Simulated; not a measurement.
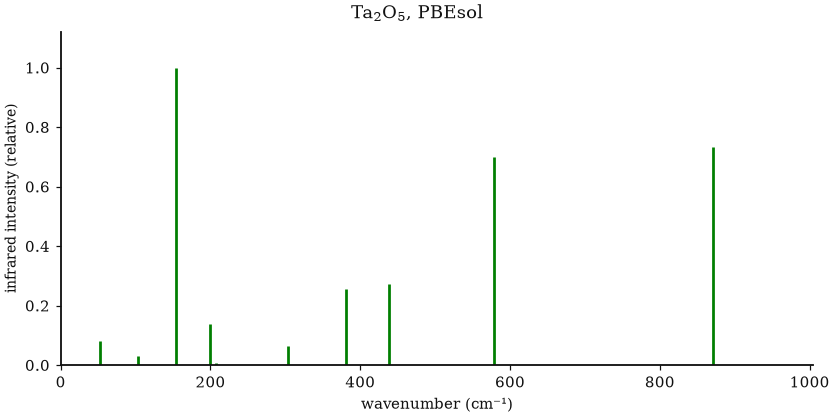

Calculation: infrared-active and silent optical phonons at the zone centre of an insulator with atoms at rest in the given cell, intensity summed over the level, zero macroscopic field, imaginary frequencies are negative; PAW. Level: PBEsol, no spin polarisation.

- wave cutoff: 420 eV
- k mesh: 10×10×6
- occupations: fixed
- pressure: 0 GPa

Structure:
```xyz
7
Lattice="3.6700 0.0000 0.0000 0.0000 3.8590 0.0000 0.0000 0.0000 6.4333" Properties=species:S:1:pos:R:3 pbc="T T T"
Ta    1.8350    0.0000    3.2166
Ta    0.0000    0.0000    0.0000
O     0.0000    0.0000    2.0635
O     0.0000    0.0000    4.3698
O     1.8350    1.9295    3.2166
O     1.8350    0.0000    0.0000
O     0.0000    1.9295    0.0000
```

Infrared spectrum of the zone-centre phonons for Ta₂O₅, space group Pmmm (No. 47). The spectrum is scaled to its strongest line. These are zero-field (TO) frequencies; inactive modes don't show. Modes with imaginary frequency are left out of the spectrum.

Four modes are imaginary, the softest at 394.9i cm⁻¹, so the structure is dynamically unstable. The strongest infrared line is at 153.3 cm⁻¹, followed by 870.5 (73 % of it), 578.8 (70 % of it) and 438.7 (27 % of it).

Keep in mind: a crossing between the sampled k points may be missed.

Run time: the PBEsol phonon run behind this took 12 min of wall time on 2 threads of Intel Xeon Platinum 8488C (Sapphire Rapids), with a peak memory of 3.7 GiB. The command was `dft run input.yaml --threads 2 --pin off --max-ram 7168MiB --backend cpu --events-out ev --progress --plain --runs-dir out`. The host was shared with other jobs. The program was a development build.
